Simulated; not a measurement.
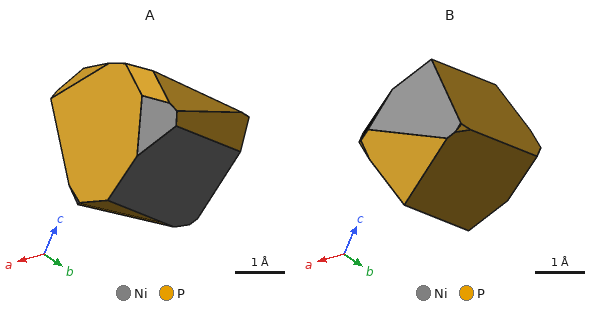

Computed Voronoi cells of the 2 sites of this structure, drawn to one scale and in one orientation; each face has the colour of the neighbour behind it.

NiP2, space group C2/c (No. 15), a = 6.503 Å, b = 5.610 Å, c = 5.628 Å, α = 90.00°, β = 119.41°, γ = 90.00°

| site | Wyckoff | x | y | z |
| --- | --- | --- | --- | --- |
| Ni | 4c | 0.2500 | 0.7500 | 0.5000 |
| P | 8f | 0.3042 | 0.3853 | 0.6669 |

Source: the end point of a relaxation with DFT PBE, scalar-relativistic, plane waves, PAW.

### Which cell belongs to which site?

A is P (14 faces above 1 % of the solid angle, 15.1 Å³, facing P 57 %, Ni 43 %); B is Ni (10 faces above 1 % of the solid angle, 14.5 Å³, mostly facing P).

Run time: the PBE cell relaxation behind this (6 atoms in its input) needed 2 min on one thread (processor not recorded). The program was a development build.
